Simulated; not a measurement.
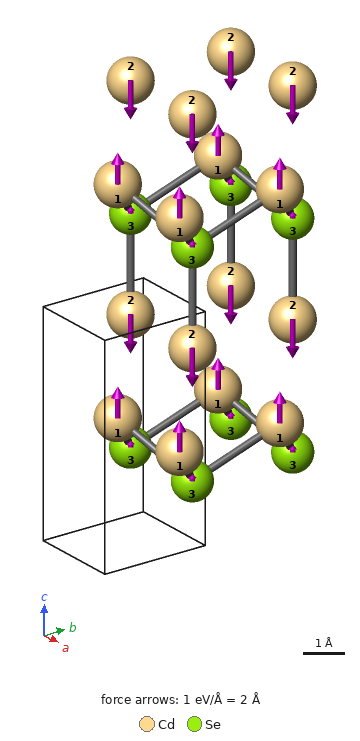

A changed version of a symmetric starting cell of Cd₂Se (made from another compound by putting Se in place of S), with the computed forces as purple arrows. Besides, all lengths are scaled by −0.7 % (volume −2.1 %). A ball-and-stick model of the cell of the calculation, repeated 2 × 2 × 2 with one cell outlined, seen slightly off an axis.

Theory: DFT PBEsol, scalar-relativistic, plane waves, PAW. Set-up: plane-wave cutoff 420 eV; k-point mesh 12 × 12 × 6; occupations gaussian; smearing width 0.01 eV; no spin polarisation.

### Describe the distortion and the response.

The atoms keep their fractional coordinates. No relaxation follows. The starting cell wasn't computed here and needn't be at equilibrium, so the pressure needn't be due to the change alone. The pressure is −0.2 GPa (not all of it need come from the change, since the unchanged cell can be under pressure at this level too). The largest force is 0.49 eV/Å, on Cd2, along −c. Among the bonded contacts that change: Cd–Se 2.661 → 2.642 Å, Cd–Se 2.573 → 2.555 Å. The space group stays P3m1 (No. 156).

The PBEsol single point behind this (3 atoms in its input) took 20 s of wall time on one thread (processor not recorded). Launch command: `dft run input.yaml --threads 1 --pin off --max-ram 1331MiB --backend cpu --events-out ev --progress --plain --runs-dir out`. The program was a development build.
